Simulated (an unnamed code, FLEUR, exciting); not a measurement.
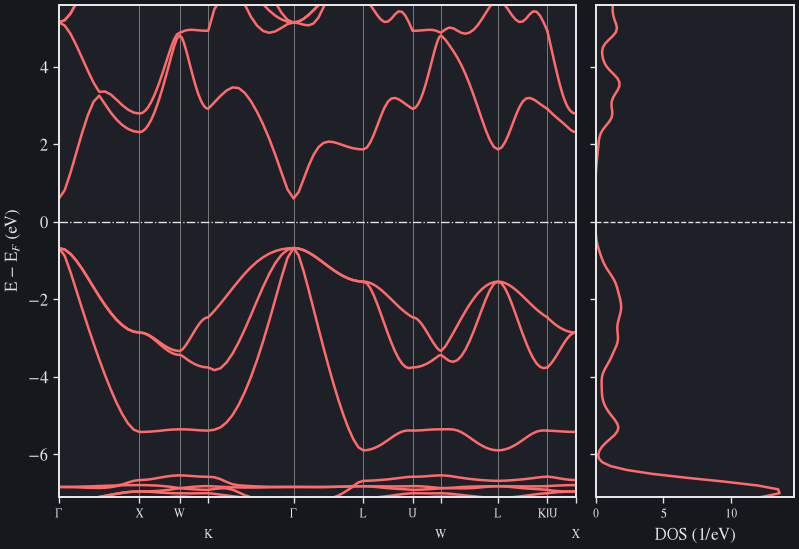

Band structure and density of states. Energies are counted from the Fermi level. The DOS curve is built from the levels of the k mesh with Gaussians 0.55 eV wide, which also blur the band edges; ripples of that width can come from the mesh.

### Which of these calculations gave it?
A. wurtzite GaN, space group P6_3mc, 4 atoms in the cell (a = 3.180 Å, c = 5.166 Å (hexagonal axes)); RPBE+SOC
B. zincblende ZnSe, space group F-43m (No. 216), 2 atoms in the primitive cell (cubic a = 5.668 Å); PBE
C. Ca, space group I4/mmm, 1 atom in the primitive cell (a = 4.410 Å, c = 4.392 Å (tetragonal axes)); acPBE

B. The bands leave a gap. The gap along this path is 1.28 eV and direct: both edges lie at Γ. Three bands meet at the valence-band top at Γ: it is triply degenerate (spin aside). The top valence band spans 2.7 eV and the lowest conduction band 4.2 eV. A face-centred cubic lattice: the path Γ–X–W–K–Γ–L–U–W–L–K|U–X runs through the special points of its Brillouin zone.

Method: PBE, SPMS NC, no spin polarisation, no spin-orbit coupling, 8×8×8 k mesh, 816 eV cutoff, Fermi-Dirac smearing of 0.05 eV (unnamed code).

Spin-orbit coupling is left out, which matters for Se. LDA, GGA and most meta-GGA functionals understate gaps.

The unnamed code was a development build.
